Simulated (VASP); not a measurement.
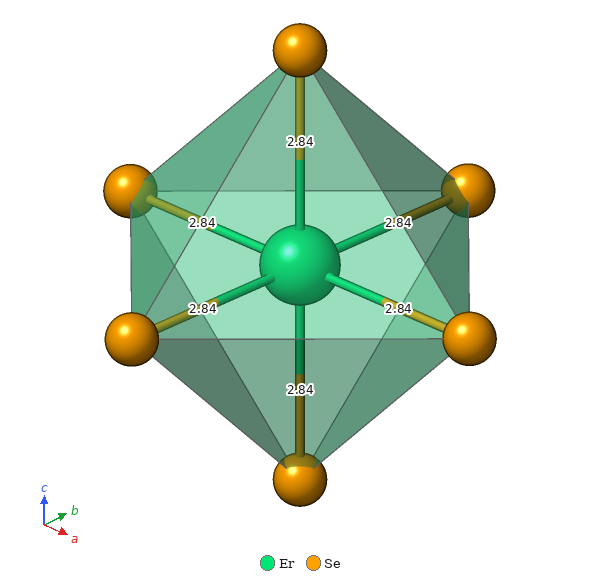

The ErSe6 unit about Er in ErSe. Origin: a cell listed in the Materials Project, as set up for an electronic-structure calculation.

ErSe, space group Fm-3m (No. 225), a = 5.675 Å, b = 5.675 Å, c = 5.675 Å, α = 90.00°, β = 90.00°, γ = 90.00°

```json
{"site": "Er", "Wyckoff": "4a", "x": "0.0000", "y": "0.0000", "z": "0.0000"}
{"site": "Se", "Wyckoff": "4b", "x": "0.5000", "y": "0.0000", "z": "0.0000"}
```

**Compute the usual distortion measures of this polyhedron.**

It is closest to the octahedron.

```csv
measure,value
mean bond length,2.837 Å
bond-length distortion index (Baur),0.000
effective coordination number (Hoppe),6.00
shape measure against the octahedron,0.00
shape measure against the trigonal prism,16.74
centre off the ligands' centroid by,0.00 Å
polyhedral volume,30.46 Å³
quadratic elongation,1.000
bond-angle variance,0.0 deg²
```

Timing: the PBE single point behind this (2 atoms in its input) took 82 s of wall time on one MPI rank of Intel Xeon Platinum 8559C (Emerald Rapids). Command: `mpirun -np 1 vasp_std > vasp.out`. The host was shared with other jobs.
